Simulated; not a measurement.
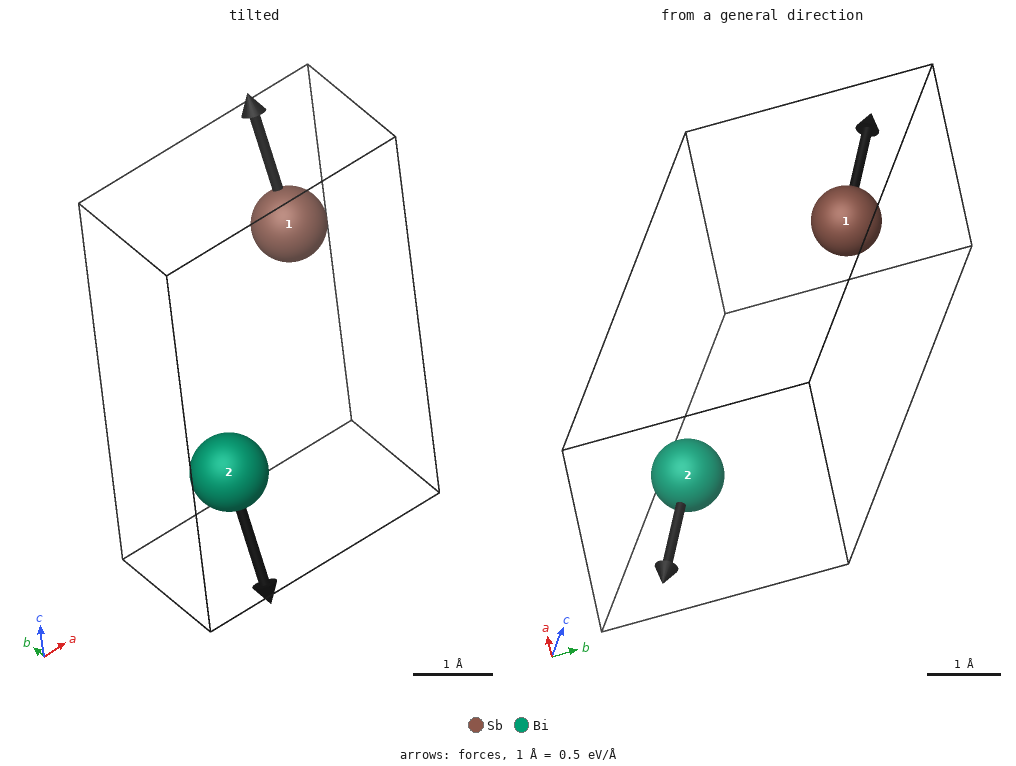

Crystal structure, spheres-only style, seen slightly off an axis and from a general direction. The frame is the cell (the run's own, in a reduced setting); atoms at its boundary are shown with their periodic copies. The arrows are the computed forces on the atoms.

System: BiSb. The numbers come from an electronic-structure code, DFT PBE, scalar-relativistic, plane waves, PAW, using cutoff 420 eV, k-points about 0.15 Å⁻¹ apart, Gaussian smearing of 0.01 eV, no spin polarisation.

> Has this structure been optimised to equilibrium?

No. The atoms still feel forces of up to about 0.69 eV/Å, far above a usual threshold of 0.01 to 0.03 eV/Å.

> Name the atom under the greatest force.

Sb1 and Bi2, about 0.69 eV/Å.

The initial geometry was a structure listed in the Materials Project, with elements exchanged, so it need not be a known form of the compound. The cell was then strained or its atoms displaced on purpose. A calculation with the program used it as input.

Time and hardware: the PBE single point behind this (2 atoms in its input) took 59 s (wall time) on one thread (processor not recorded). Command: `dft run input.yaml --threads 1 --pin off --max-ram 1331MiB --backend cpu --events-out ev --progress --plain --runs-dir out`. The program was a development build.
